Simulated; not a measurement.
## Zr$_{8}$HS$_{16}$: nudged elastic band (part 1 of 3)

System: Zr$_{8}$HS$_{16}$ (defect cell, 25 atoms in the cell).
Method: DFT PBE, scalar-relativistic, plane waves, PAW, no spin polarisation.

The structure derives from a Materials Project entry. It belongs to a series of runs on one base structure; here: climbing-image band for the jump of H by 2.44 A.

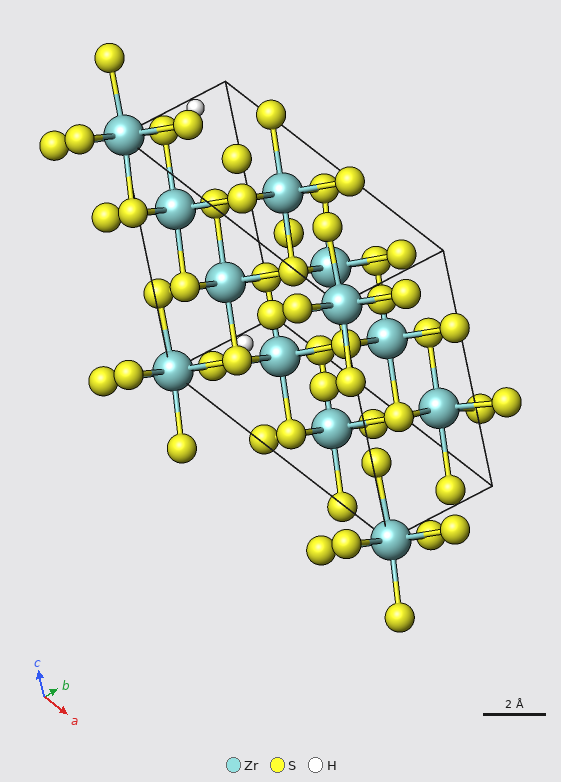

**Figure 1.** The input geometry (ball-and-stick view of the cell of the calculation, seen slightly off an axis; bonded neighbours outside the cell are drawn too). Near neighbours in the crystal (not all of them lie inside the picture): Zr has 6 S at 2.49 to 2.71 Å; S has 3 Zr at 2.49 to 2.62 Å; S has 1 H at 1.36 Å and 3 Zr at 2.70 to 2.71 Å; H has 1 S at 1.36 Å.

**The input**
```yaml
crystal:
  lattice:
    - [-1.0e-10, -6.3829682949, 6.757906724]
    - [-1.0e-10, -6.3829682949, -6.757906724]
    - [7.3704169266, 6.3829682948, 0.0]
  atoms:
    - { symbol: Zr, position: [0.8714173722, 0.881997767, 0.2650613907] }
    - { symbol: Zr, position: [0.5012333498, 0.5014920993, 1.000074176] }
    - { symbol: Zr, position: [0.7500674254, 0.7502949747, 0.5037618532] }
    - { symbol: Zr, position: [0.379755853, 0.3735359213, 0.2480489647] }
    - { symbol: Zr, position: [0.0042544955, 0.0160829863, -5.6778e-05] }
    - { symbol: Zr, position: [0.606245049, 0.6168536047, 0.7348471046] }
    - { symbol: Zr, position: [0.2462404957, 0.2465567171, 0.4962224278] }
    - { symbol: Zr, position: [0.1317204397, 0.1255508562, 0.7519329831] }
    - { symbol: S, position: [0.3012765221, 0.5214528853, 0.4934620012] }
    - { symbol: S, position: [0.9317872413, 0.1442530158, 0.2464805895] }
    - { symbol: S, position: [0.1833919083, 0.3988351974, 0.7499311027] }
    - { symbol: S, position: [0.8078400129, 0.0279444493, 0.5065112822] }
    - { symbol: S, position: [0.433414123, 0.6488145739, 0.2500457007] }
    - { symbol: S, position: [0.0607834441, 0.2814753362, 1.88412e-05] }
    - { symbol: S, position: [0.6853184832, 0.8977217201, 0.7534835289] }
    - { symbol: S, position: [0.5610763542, 0.7745761604, 5.27161e-05] }
    - { symbol: S, position: [0.8168031104, 0.6034355812, 0.2523828432] }
    - { symbol: S, position: [0.4460915629, 0.2260544874, 0.9999811588] }
    - { symbol: S, position: [0.6917992178, 0.4751559377, 0.5013749263] }
    - { symbol: S, position: [0.3138726879, 0.0996702795, 0.2469970274] }
    - { symbol: S, position: [0.9369042754, 0.7290366284, -0.0001292022] }
    - { symbol: S, position: [0.5643256293, 0.3510383104, 0.7475990903] }
    - { symbol: S, position: [0.1904241269, 0.9737806759, 0.4985439407] }
    - { symbol: S, position: [0.0669112755, 0.8526966562, 0.7529108206] }
    - { symbol: H, position: [0.0389727429, 0.6301424399, -0.0005382083] }
basis:
  ecutwfc: 420
  xc_grid: 2
kpoints:
  mp_grid: { grid: [2, 2, 2], shift: [0.5, 0.5, 0.5] }
hamiltonian:
  xc: pbe
scf:
  occupations: { method: gaussian, width: 0.02 }
output:
  forces: true
neb:
  images: 5
  f_tol: 0.05
  max_iterations: 70
  order_check: false
  final_atoms:
    - { symbol: Zr, position: [0.8787595043, 0.8784432829, 0.2537775722] }
    - { symbol: Zr, position: [0.518754951, 0.5081463953, 1.0151528954] }
    - { symbol: Zr, position: [0.745244147, 0.7514640787, 0.5019510353] }
    - { symbol: Zr, position: [0.3749325746, 0.3747050253, 0.2462381468] }
    - { symbol: Zr, position: [-0.0067204397, -0.0005508562, -0.0019329831] }
    - { symbol: Zr, position: [0.6237666502, 0.6235079007, 0.749925824] }
    - { symbol: Zr, position: [0.2535826278, 0.243002233, 0.4849386093] }
    - { symbol: Zr, position: [0.1207455045, 0.1089170137, 0.750056778] }
    - { symbol: S, position: [0.3081968896, 0.5215644188, 0.4976171568] }
    - { symbol: S, position: [0.9345758731, 0.1512193241, 0.2514560593] }
    - { symbol: S, position: [0.1880957246, 0.3959633716, 0.7501292022] }
    - { symbol: S, position: [0.8111273121, 0.0253297205, 0.5030029726] }
    - { symbol: S, position: [0.4332007822, 0.6498440623, 0.2486250737] }
    - { symbol: S, position: [0.0580887245, 0.2723033438, -0.0029108206] }
    - { symbol: S, position: [0.6789084371, 0.8989455126, 0.7500188412] }
    - { symbol: S, position: [0.5606743707, 0.7739616896, 0.0024009097] }
    - { symbol: S, position: [0.8237234779, 0.6035471147, 0.2565379988] }
    - { symbol: S, position: [0.4396815168, 0.2272782799, 0.9965164711] }
    - { symbol: S, position: [0.691585877, 0.4761854261, 0.4999542993] }
    - { symbol: S, position: [0.3171599871, 0.0970555507, 0.2434887178] }
    - { symbol: S, position: [0.9416080917, 0.7261648026, 6.88973e-05] }
    - { symbol: S, position: [0.5639236458, 0.3504238396, 0.7499472839] }
    - { symbol: S, position: [0.1932127587, 0.9807469842, 0.5035194105] }
    - { symbol: S, position: [0.0642165559, 0.8435246638, 0.7499811588] }
    - { symbol: H, position: [0.0860272571, 0.4948575601, -0.2494617917] }
```

Run as:
```bash
dft run input.yaml --threads 4 --pin off --max-ram 8192MiB --backend cpu --events-out ev --progress --plain --runs-dir out
```

**Output**
```
Warning: neb: disabling space-group detection — the band's intermediate images generally break the endpoint symmetry, so no spatial operation reduces the k-mesh or symmetrises the density, except that a semilocal band can use its path's symmetry ahead of convergence; time reversal is kept, so that k and −k are solved as one point where they differ and the mesh holds both, and exact exchange and, on two spinor components, a DFT+U term hold to it where the run has them: on two components no moment then forms, and a state that bears one, which a typed moment (crystal.atoms[].spin; refused beside efield: under a hybrid functional) reaches, can lie lower, under hf by electronvolts; crystal.symmetry.detect: false (a key that needs symmetry detection or time reversal refuses this as the deck is read) with time_reversal: false beside it drops time reversal too
Engine: dft, x86_64-unknown-linux-gnu
Pseudopotentials: kind: paw
Pseudopotential: Zr, paw, valence charge 12, recommended cutoff 420 eV (normal), Zr.paw
Pseudopotential: S, paw, valence charge 6, recommended cutoff 420 eV (normal), S.paw
Pseudopotential: H, paw, valence charge 1, recommended cutoff 420 eV (normal), H.paw
Functional definition: PBE
  parameter kappa = 0.804
  parameter beta = 0.06672455060314922
  exchange = pbe_x(kappa = kappa, mu = beta*pi^2/3)
  correlation = pbe_c(beta = beta)
parallel-image band execution: 2 concurrent image workers
NEB image 0
Crystal: 25 atoms, lattice volume = 635.853 Å³
Basis set: ecut = 420 eV, 12415 PW (Γ), exchange–correlation on 128×128×144 points (8 copies of the dense FFT grid, shifted against one another)
Bands: 122, of which v1, the nominal top of the filled ones, is band 97 counted from 1 (96 counted from 0)
Symmetry: 1 space group operations
k-points: 4 of 8 (time reversal used)
Non-local potential: Zr, projectors of the file, l = 0: 3, l = 1: 2, l = 2: 2, l = 3: 2
Non-local potential: S, projectors of the file, l = 0: 2, l = 1: 2, l = 2: 2
Non-local potential: H, projectors of the file, l = 0: 2, l = 1: 1
PAW form: soft (Blöchl's): semilocal exchange-correlation on the pseudo side does not see the compensation charge
PAW one-centre angular grid: Zr, 590 points (default); XC on 64 Gauss nodes
PAW one-centre angular grid: S, 110 points (default); XC on 64 Gauss nodes
PAW one-centre angular grid: H, 110 points (default); XC on 64 Gauss nodes
Initial density: superposition of atomic densities (neutral atoms: chi_scale 0, normalization atom), corrected by the library's trained network
Initial wavefunctions: pseudopotential atomic-orbital guess
Functional: x = pbe(κ = 0.804, μ = 0.2195149727645171), c = pbe(β = 0.06672455060314922)
SCF iter   1: F=—  HF=-47956.441549 eV  |F-HF|=—  |Δ(HF+E_count)|=         —  Δρ=2.70e-3  dr2=5.87e-2  ethr=1.77e-3  ⟨swp⟩=6.0  Hψ=1850  notcnv=0  defer=34
preconditioner: auto → LDOS  [insulator: Δε(μ)=0.087 eV  Ē_g=7.340 eV  σ=0.020 eV  W_gap=0.53  n_scr=128 (ndim 8)  ℏωp=16.7 eV  f_vac=0.139  D(μ)=37.14/eV (n_scr^D=362)  ε∞_Penn≈6.2  β→1.0]
SCF iter   2: F=—  HF=-47956.432266 eV  |F-HF|=—  |Δ(HF+E_count)|=   9.28e-3  Δρ=1.53e-3  dr2=2.33e-2  ethr=3.04e-5  ⟨swp⟩=2.0  Hψ=979  notcnv=0  defer=73
SCF iter   3: F=—  HF=-47956.430128 eV  |F-HF|=—  |Δ(HF+E_count)|=   2.14e-3  Δρ=9.04e-4  dr2=1.04e-2  ethr=1.21e-5  ⟨swp⟩=2.0  Hψ=672  notcnv=0  defer=73
SCF iter   4: F=—  HF=-47956.429089 eV  |F-HF|=—  |Δ(HF+E_count)|=   1.04e-3  Δρ=5.97e-4  dr2=4.20e-3  ethr=5.39e-6  ⟨swp⟩=2.0  Hψ=600  notcnv=0  defer=73
SCF iter   5: F=—  HF=-47956.428641 eV  |F-HF|=—  |Δ(HF+E_count)|=   4.48e-4  Δρ=2.06e-4  dr2=6.09e-4  ethr=2.18e-6  ⟨swp⟩=2.0  Hψ=675  notcnv=0  defer=73
SCF iter   6: F=—  HF=-47956.428581 eV  |F-HF|=—  |Δ(HF+E_count)|=   5.99e-5  Δρ=9.32e-5  dr2=1.90e-4  ethr=3.15e-7  ⟨swp⟩=2.0  Hψ=611  notcnv=0  defer=73
SCF iter   7: F=—  HF=-47956.428590 eV  |F-HF|=—  |Δ(HF+E_count)|=   8.66e-6  Δρ=6.06e-5  dr2=8.75e-5  ethr=9.84e-8  ⟨swp⟩=2.0  Hψ=675  notcnv=0  defer=73
SCF iter   8: F=—  HF=-47956.429197 eV  |F-HF|=—  |Δ(HF+E_count)|=   6.08e-4  Δρ=4.03e-5  dr2=3.91e-5  ethr=4.53e-8  ⟨swp⟩=2.0  Hψ=611  notcnv=0  defer=73
SCF iter   9: F=—  HF=-47956.429193 eV  |F-HF|=—  |Δ(HF+E_count)|=   4.21e-6  Δρ=2.31e-5  dr2=1.22e-5  ethr=2.03e-8  ⟨swp⟩=2.5  Hψ=591  notcnv=0  defer=73
SCF iter  10: F=—  HF=-47956.429192 eV  |F-HF|=—  |Δ(HF+E_count)|=   8.67e-7  Δρ=1.47e-5  dr2=3.67e-6  ethr=6.34e-9  ⟨swp⟩=2.2  Hψ=538  notcnv=0  defer=73
SCF iter  11: F=—  HF=-47956.429192 eV  |F-HF|=—  |Δ(HF+E_count)|=   3.34e-7  Δρ=8.74e-6  dr2=1.28e-6  ethr=1.90e-9  ⟨swp⟩=2.0  Hψ=606  notcnv=0  defer=73
SCF iter  12: F=—  HF=-47956.429192 eV  |F-HF|=—  |Δ(HF+E_count)|=   1.66e-7  Δρ=3.77e-6  dr2=1.79e-7  ethr=6.64e-10  ⟨swp⟩=2.0  Hψ=607  notcnv=0  defer=73
SCF iter  13: F=-47956.429192 eV  HF=-47956.429192 eV  |F-HF|=2.73e-8  |Δ(HF+E_count)|=   3.25e-9  Δρ=1.68e-6  dr2=3.79e-8  ethr=5.18e-11  ⟨swp⟩=4.0  Hψ=1532  notcnv=0
SCF 1 converged in 13 iterations: F = -47956.429192 eV  dr2 = 3.79e-8
  greatest PAW one-centre occupation: 0.995 electrons in one spin orbital (limit 2), on the Zr atom at site 5 (counted from 0), in its partial waves of l = 0
NSCF: frozen V_eff on 4 k-points
NEB image 6
SCF iter   1: F=—  HF=-47956.441464 eV  |F-HF|=—  |Δ(HF+E_count)|=         —  Δρ=2.70e-3  dr2=5.86e-2  ethr=1.77e-3  ⟨swp⟩=6.0  Hψ=1850  notcnv=0  defer=34
SCF iter   2: F=—  HF=-47956.432299 eV  |F-HF|=—  |Δ(HF+E_count)|=   9.16e-3  Δρ=1.53e-3  dr2=2.34e-2  ethr=3.04e-5  ⟨swp⟩=2.0  Hψ=978  notcnv=0  defer=73
SCF iter   3: F=—  HF=-47956.430149 eV  |F-HF|=—  |Δ(HF+E_count)|=   2.15e-3  Δρ=9.05e-4  dr2=1.04e-2  ethr=1.21e-5  ⟨swp⟩=2.0  Hψ=672  notcnv=0  defer=73
SCF iter   4: F=—  HF=-47956.429111 eV  |F-HF|=—  |Δ(HF+E_count)|=   1.04e-3  Δρ=5.98e-4  dr2=4.20e-3  ethr=5.41e-6  ⟨swp⟩=2.0  Hψ=600  notcnv=0  defer=73
SCF iter   5: F=—  HF=-47956.428665 eV  |F-HF|=—  |Δ(HF+E_count)|=   4.46e-4  Δρ=2.07e-4  dr2=6.09e-4  ethr=2.18e-6  ⟨swp⟩=2.0  Hψ=675  notcnv=0  defer=73
SCF iter   6: F=—  HF=-47956.428611 eV  |F-HF|=—  |Δ(HF+E_count)|=   5.37e-5  Δρ=9.34e-5  dr2=1.91e-4  ethr=3.16e-7  ⟨swp⟩=2.0  Hψ=611  notcnv=0  defer=73
SCF iter   7: F=—  HF=-47956.428584 eV  |F-HF|=—  |Δ(HF+E_count)|=   2.76e-5  Δρ=6.08e-5  dr2=8.77e-5  ethr=9.89e-8  ⟨swp⟩=2.0  Hψ=675  notcnv=0  defer=73
SCF iter   8: F=—  HF=-47956.429197 eV  |F-HF|=—  |Δ(HF+E_count)|=   6.14e-4  Δρ=4.04e-5  dr2=3.93e-5  ethr=4.54e-8  ⟨swp⟩=2.0  Hψ=611  notcnv=0  defer=73
SCF iter   9: F=—  HF=-47956.429193 eV  |F-HF|=—  |Δ(HF+E_count)|=   4.24e-6  Δρ=2.31e-5  dr2=1.22e-5  ethr=2.04e-8  ⟨swp⟩=2.5  Hψ=591  notcnv=0  defer=73
SCF iter  10: F=—  HF=-47956.429192 eV  |F-HF|=—  |Δ(HF+E_count)|=   8.60e-7  Δρ=1.47e-5  dr2=3.67e-6  ethr=6.32e-9  ⟨swp⟩=2.2  Hψ=538  notcnv=0  defer=73
SCF iter  11: F=—  HF=-47956.429192 eV  |F-HF|=—  |Δ(HF+E_count)|=   3.35e-7  Δρ=8.76e-6  dr2=1.29e-6  ethr=1.90e-9  ⟨swp⟩=2.0  Hψ=603  notcnv=0  defer=73
SCF iter  12: F=—  HF=-47956.429192 eV  |F-HF|=—  |Δ(HF+E_count)|=   1.68e-7  Δρ=3.80e-6  dr2=1.81e-7  ethr=6.68e-10  ⟨swp⟩=2.0  Hψ=607  notcnv=0  defer=73
SCF iter  13: F=-47956.429192 eV  HF=-47956.429192 eV  |F-HF|=2.77e-8  |Δ(HF+E_count)|=   2.59e-9  Δρ=1.69e-6  dr2=3.86e-8  ethr=5.18e-11  ⟨swp⟩=4.0  Hψ=1532  notcnv=0
SCF 2 converged in 13 iterations: F = -47956.429192 eV  dr2 = 3.86e-8
[... from here on the iterations of each SCF are left out, up to the last one ...]
NSCF: frozen V_eff on 4 k-points
NEB end point (image 0): max|allowed force component| = 9.593e-3 eV/Å (the criterion of neb.relax_end_points is 1.000e-2)
NEB end point (image 6): max|allowed force component| = 9.594e-3 eV/Å (the criterion of neb.relax_end_points is 1.000e-2)
NEB image 1
preconditioner: auto → LDOS  [metal: Δε(μ)=0.010 eV  Ē_g=7.280 eV  σ=0.020 eV  W_gap=0.26  n_scr=128 (ndim 8)  ℏωp=16.7 eV  f_vac=0.136  D(μ)=33.89/eV (n_scr^D=330)  β→1.0]
SCF 3 converged in 13 iterations: F = -47955.977224 eV  dr2 = 9.95e-8
NEB image 2
preconditioner: auto → LDOS  [insulator: Δε(μ)=0.059 eV  Ē_g=7.222 eV  σ=0.020 eV  W_gap=0.96  n_scr=128 (ndim 8)  ℏωp=16.7 eV  f_vac=0.135  D(μ)=3.51/eV (n_scr^D=14)  ε∞_Penn≈6.4  β→1.0]
SCF 4 converged in 9 iterations: F = -47955.179639 eV  dr2 = 2.21e-8
NEB image 3
preconditioner: auto → Resta (q_TF=auto, 2.237 Å⁻¹)  ε∞=6.4  [insulator: Δε(μ)=0.070 eV  Ē_g=7.201 eV  σ=0.020 eV  W_gap=0.99  n_scr=128 (ndim 8)  ℏωp=16.7 eV  f_vac=0.134  D(μ)=1.29/eV (n_scr^D=0)  ε∞_Penn≈6.4]
SCF 5 converged in 8 iterations: F = -47954.838240 eV  dr2 = 9.36e-8
NEB image 4
SCF 6 converged in 9 iterations: F = -47955.179639 eV  dr2 = 2.16e-8
NEB image 5
SCF 7 converged in 13 iterations: F = -47955.977224 eV  dr2 = 9.92e-8
NEB iter   1: max|band force component| = 2.685e0 eV/Å  barrier→ = 1.5910 eV  barrier← = 1.5910 eV  Δτ_max = 0.2000 Å  (78 SCF iters)
NEB image 1
Initial density: handed on by an earlier stage of this run
Initial wavefunctions: those handed on with the density
preconditioner: auto → LDOS  [metal: Δε(μ)=0.011 eV  Ē_g=7.344 eV  σ=0.020 eV  W_gap=0.30  n_scr=128 (ndim 8)  ℏωp=16.7 eV  f_vac=0.137  D(μ)=33.19/eV (n_scr^D=306)  β→1.0]
SCF 8 converged in 14 iterations: F = -47956.297032 eV  dr2 = 2.32e-8
NEB image 2
preconditioner: auto → LDOS  [insulator: Δε(μ)=0.048 eV  Ē_g=7.293 eV  σ=0.020 eV  W_gap=0.91  n_scr=128 (ndim 8)  ℏωp=16.7 eV  f_vac=0.139  D(μ)=7.13/eV (n_scr^D=26)  ε∞_Penn≈6.3  β→1.0]
SCF 9 converged in 10 iterations: F = -47955.782285 eV  dr2 = 5.63e-8
NEB image 3
preconditioner: auto → Resta (q_TF=auto, 2.237 Å⁻¹)  ε∞=6.3  [insulator: Δε(μ)=0.108 eV  Ē_g=7.232 eV  σ=0.020 eV  W_gap=1.00  n_scr=128 (ndim 8)  ℏωp=16.7 eV  f_vac=0.138  D(μ)=0.02/eV (n_scr^D=0)  ε∞_Penn≈6.3]
SCF 10 converged in 9 iterations: F = -47955.148286 eV  dr2 = 5.02e-8
NEB image 4
SCF 11 converged in 10 iterations: F = -47955.782284 eV  dr2 = 5.61e-8
NEB image 5
SCF 12 converged in 14 iterations: F = -47956.297032 eV  dr2 = 2.30e-8
NEB iter   2: max|band force component| = 1.778e0 eV/Å  barrier→ = 1.2809 eV  barrier← = 1.2809 eV  Δτ_max = 0.2000 Å  (57 SCF iters)
[... from here on the SCF iterations and repeated set-up lines of each step are left out, up to the last step ...]
NEB image 1
SCF 13 converged in 13 iterations: F = -47956.330095 eV  dr2 = 4.55e-8
NEB image 2
SCF 14 converged in 9 iterations: F = -47956.021665 eV  dr2 = 5.75e-8
NEB image 3
SCF 15 converged in 9 iterations: F = -47955.495896 eV  dr2 = 1.65e-8
NEB image 4
SCF 16 converged in 9 iterations: F = -47956.021664 eV  dr2 = 5.73e-8
NEB image 5
SCF 17 converged in 13 iterations: F = -47956.330095 eV  dr2 = 4.30e-8
NEB iter   3: max|band force component| = 1.520e0 eV/Å  barrier→ = 0.9333 eV  barrier← = 0.9333 eV  Δτ_max = 0.1000 Å  (53 SCF iters)
NEB image 1
SCF 18 converged in 11 iterations: F = -47956.371150 eV  dr2 = 9.12e-8
NEB image 2
SCF 19 converged in 7 iterations: F = -47956.096730 eV  dr2 = 8.02e-8
NEB image 3
SCF 20 converged in 9 iterations: F = -47955.611265 eV  dr2 = 8.75e-9
NEB image 4
SCF 21 converged in 7 iterations: F = -47956.096729 eV  dr2 = 7.96e-8
NEB image 5
SCF 22 converged in 11 iterations: F = -47956.371150 eV  dr2 = 9.01e-8
NEB iter   4: max|band force component| = 3.449e-1 eV/Å  barrier→ = 0.8179 eV  barrier← = 0.8179 eV  CI = image 3  Δτ_max = 0.0542 Å  (45 SCF iters)
NEB image 1
SCF 23 converged in 10 iterations: F = -47956.372886 eV  dr2 = 9.89e-8
NEB image 2
SCF 24 converged in 8 iterations: F = -47956.140002 eV  dr2 = 1.30e-8
NEB image 3
SCF 25 converged in 7 iterations: F = -47955.638949 eV  dr2 = 4.36e-8
NEB image 4
SCF 26 converged in 8 iterations: F = -47956.140002 eV  dr2 = 1.27e-8
```

Timing: a run of the PBE path search behind this (25 atoms in its input) took 8.3 min of wall time on 4 threads of Intel Xeon Platinum 8259CL (Skylake/Cascade Lake), with a peak memory of 2.7 GiB. The host was shared, so the time is rough. The program was a development build.
